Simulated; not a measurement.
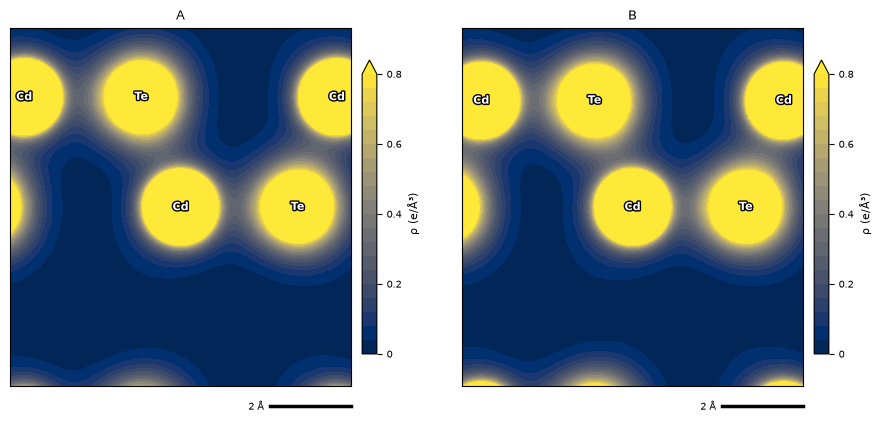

CdTe. The valence pseudo-density of two cells that differ in size, on the (110) plane of each (indices in the axes of the calculation cell), at one length scale and on one colour scale: A has 37.5 Å³ an atom and B 33.9.

These are results of an electronic-structure code, DFT, PBE, PAW with the program's default frozen-core files, scalar-relativistic, not measurements.

The larger cell:

```yaml
crystal:
  lattice:
    - [4.72414, 0.00000, 0.00000]
    - [-2.36207, 4.09122, 0.00000]
    - [0.00000, 0.00000, 7.75154]
  atoms:
    - { symbol: Cd, position: [0.33333, 0.66667, 0.00036] }
    - { symbol: Cd, position: [0.66667, 0.33333, 0.50036] }
    - { symbol: Te, position: [0.33333, 0.66667, 0.37464] }
    - { symbol: Te, position: [0.66667, 0.33333, 0.87464] }
```

The smaller cell: a = 4.571 Å, b = 4.571 Å, c = 7.500 Å, α = 90.00°, β = 90.00°, γ = 120.00°.

What changes from the larger cell to the smaller?

From the larger cell to the smaller, the shortest Cd–Te contact goes from 2.90 to 2.80 Å, and the density at its midpoint from 0.31 to 0.35 e/Å³; the pressure goes from −1.0 to 2.7 GPa; the Kohn–Sham gap goes from 0.52 eV to 0.82 eV.

Run times: two timed runs behind this (inputs of 4 atoms) needed 11 s of wall time each, on one thread of Intel Xeon 6975P-C (Granite Rapids). Launch command: `dft run input.yaml --threads 1 --pin off --max-ram 4096MiB --backend cpu --events-out ev --progress --plain --runs-dir out`. The hosts were shared with other jobs. The program was a development build.
